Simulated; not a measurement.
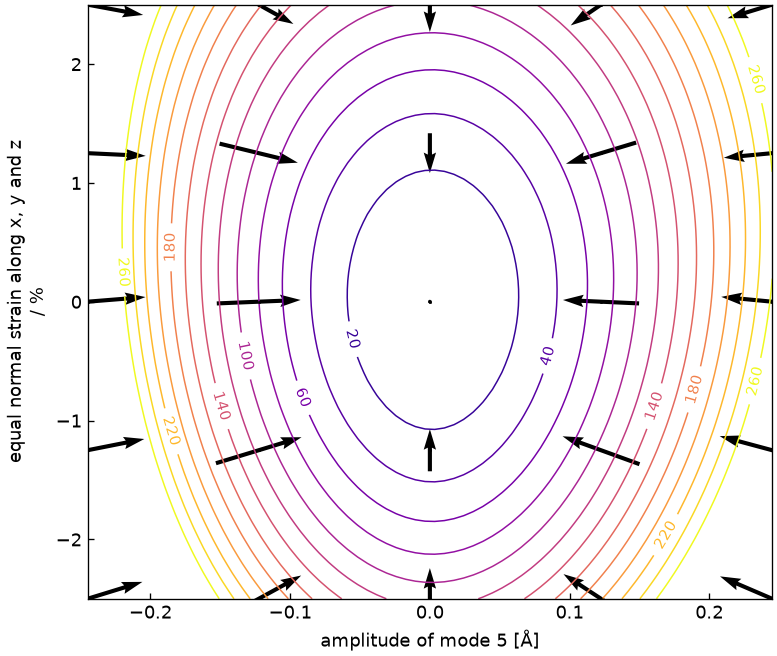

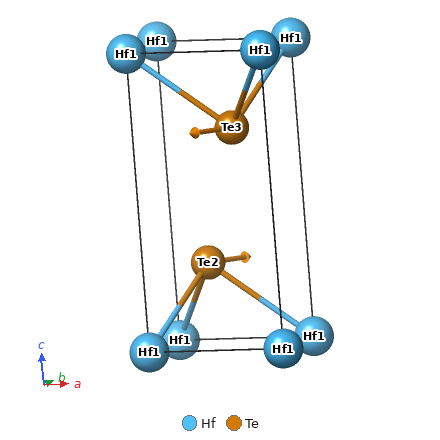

Energy landscape of HfTe₂ (P-3m1, No. 164; 3 atoms in the cell). The energy is mapped over a normal mode and a strain (zone-centre modes of the 3-atom cell of this scan) (x along [1 0 0], y along [1 2 0], z along [0 0 1] of the conventional cell). First axis: amplitude of mode 5 (103 cm⁻¹), largest displacement in the unstrained cell. Second axis: equal normal strain along x, y and z. Nothing is relaxed (the pattern is fixed in fractional coordinates). The grid has 5 × 5 points. Points are written as (first, second). All energies are given in meV per cell relative to the lowest grid point. Level of theory: DFT PBEsol, scalar-relativistic, plane waves, PAW. Settings: cutoff 420 eV, k-mesh 12×12×6 in the order of the run's cell vectors, gaussian smearing 0.15 eV, no spin polarisation.

Drawn: contour lines labelled in meV (none above 260), dots at the grid points, arrows along the force (downhill), their lengths compressed. Between grid points the surface is interpolated. The second picture is the structure at the lowest point

Q: Describe this landscape.

A: The lowest grid point is at (0.000 Å, 0.00 %). It is the only kind of minimum in the scanned range. The highest grid point, (−0.245 Å, −2.50 %), lies 526 meV above the lowest.

Grid values (meV):

| second ↓, first → | −0.245 | −0.122 | 0.000 | 0.122 | 0.245 |
| --- | --- | --- | --- | --- | --- |
| 2.50 | 375 | 162 | 97 | 154 | 310 |
| 1.25 | 334 | 98 | 25 | 89 | 263 |
| 0.00 | 342 | 80 | 0 | 70 | 263 |
| −1.25 | 403 | 116 | 27 | 105 | 318 |
| −2.50 | 526 | 210 | 113 | 199 | 434 |

The input of one point:

```yaml
crystal:
  lattice:
    - [3.876118573, 0.0, 0.0]
    - [-1.9380592865, 3.3568171523, 0.0]
    - [0.0, 0.0, 6.6223993708]
  atoms:
    - { symbol: Hf, position: [0.0, 0.0, 0.0] }
    - { symbol: Te, position: [0.3333333333, 0.6666666667, 0.2692647895] }
    - { symbol: Te, position: [0.6666666667, 0.3333333333, 0.7307352105] }
basis:
  ecutwfc: 420
kpoints:
  mp_grid: { grid: [12, 12, 6] }
hamiltonian:
  xc: pbesol
  pseudopotentials: { kind: paw, paw: { folder: soft_1 } }
scf:
  occupations: { method: gaussian, width: 0.15 }
output:
  forces: true
  stress: true
  eigenvalues: true
```

Time for the 25 points that were run: 9.9 min on 2 threads of Arm Neoverse V1 (shared host).
